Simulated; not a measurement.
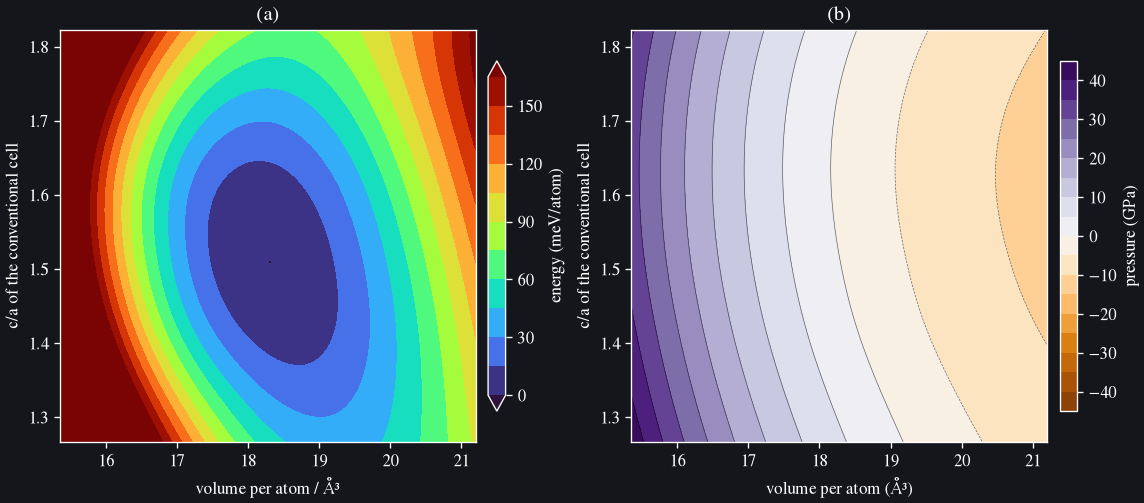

CdAu (P-6m2, No. 187; 2 atoms in the cell). 
- The energy is mapped over volume and the cell's shape.
- The first coordinate is: volume per atom; the second: c/a of the conventional cell.
- Nothing is relaxed (symmetry fixes all fractional coordinates).
- The grid has 7 × 7 points.
- Points are written as (first, second).
- Energies are in meV/atom, from the lowest grid point.
- The calculation used DFT PBEsol, scalar-relativistic, plane waves, PAW. Settings: cutoff 420 eV, k-mesh 18×18×12 in the order of the run's cell vectors, gaussian smearing 0.15 eV, no spin polarisation.

Panel (a) is the energy and panel (b) the computed pressure on the same grid.

Drawn: filled contours, one colour for all values above the top of the scale. Between grid points the surface is interpolated.

Question: How does the pressure vary over the map, and what is it at the lowest grid point?

Answer: It runs from −11.6 GPa at (21.20 Å³, 1.614) to 43.4 GPa at (15.35 Å³, 1.266). At the lowest grid point, (18.28 Å³, 1.519), it is 0.0 GPa. The pressure is minus the slope of the energy with volume, so it vanishes at the true minimum, which need not be a grid point.

Time and hardware: the run behind this (2 atoms in its input) took 7.2 min on one thread of Intel Xeon Gold 6455B (Sapphire Rapids). Launch command: `dft run input.yaml --threads 1 --pin off --max-ram 2048MiB --backend cpu --events-out ev --progress --plain --runs-dir out`. The host was shared with other jobs. The program was a development build.
